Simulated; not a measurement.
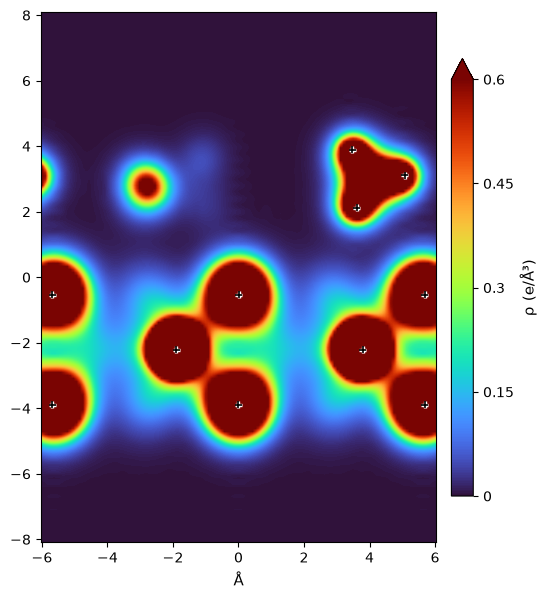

The valence charge density (pseudo) on a plane through atoms (crosses mark nuclei in the plane).

All numbers below come from an electronic-structure code, DFT PBE+D3(BJ), scalar-relativistic, plane waves, PAW.

Candidates:
A. Mo4H6C2Se8O (slab), a = 6.57 Å, b = 6.57 Å, c = 23.43 Å, α = 90.00°, β = 90.00°, γ = 120.00°. Computed without spin polarisation.
B. Ti16AlH3C (slab), a = 5.77 Å, b = 5.77 Å, c = 28.19 Å, α = 90.00°, β = 90.00°, γ = 120.00°. Relaxed with some atoms held in place (force components of up to 0.5 eV/Å remain on those); computed without spin polarisation.
C. Ti (slab), a = 5.77 Å, b = 5.77 Å, c = 23.86 Å, α = 90.00°, β = 90.00°, γ = 120.00°. Relaxed with some atoms held in place (force components of up to 0.5 eV/Å remain on those); computed without spin polarisation.

Q: Which system is this?

A: Candidate A: Mo4H6C2Se8O on the (110) plane of the calculation cell, a cut from vacuum to vacuum, which holds Se, Mo and H.

Wall times: PBE+D3(BJ) single point (21 atoms), 16 s; PBE+D3(BJ) relaxation (2 runs, 16 to 21 atoms), 35 s to 2.4 min each. They ran on 4 threads of Intel Xeon 6975P-C (Granite Rapids). This isn't a like-for-like benchmark. The hosts were shared with other jobs. The program was a development build.
